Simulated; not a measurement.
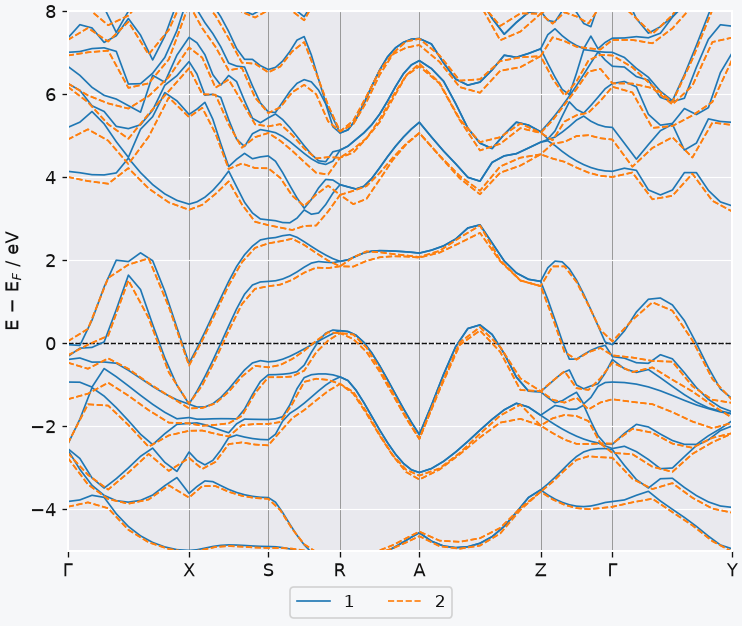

Band structures of HgTe, space group Cmcm (No. 63), 4 atoms in the primitive cell (a = 4.58 Å, b = 4.58 Å, c = 5.80 Å, α = 90.00°, β = 90.00°, γ = 98.40°), by two methods on the same cell. Each is counted from its own Fermi level.

Which curve is which? The methods: PBEsol, PBEsol+SOC.

1 is PBEsol; 2 is PBEsol+SOC. PBEsol gives a metal and PBEsol+SOC gives a metal. Spin-orbit coupling splits levels that are degenerate without it.

Settings. PBEsol: all-electron LAPW, no spin polarisation, no spin-orbit coupling, 6×6×5 k mesh, Fermi-Dirac smearing of 0.05 eV. PBEsol+SOC: all-electron LAPW, relativistic spinors, spin-orbit coupling, no magnetisation, 4×4×4 k mesh, Fermi-Dirac smearing of 0.05 eV.

In reduced coordinates of the cell that was run, X is (0.436, 0.436, 0), S is (0, 0.5, 0), R is (0, 0.5, 0.5), A is (0.436, 0.436, 0.5), Z is (0, 0, 0.5) and Y is (−0.5, 0.5, 0). The usual form of HgTe is zincblende.

Wall time of the runs with 4 atoms in the input: PBEsol band structure, 41 s; PBEsol band structure with spin-orbit coupling, 3.1 min. They ran on 2 threads of Intel Xeon Platinum 8259CL (Skylake/Cascade Lake). Each time covers all that its run computed. The hosts were shared, and the program was a development build.
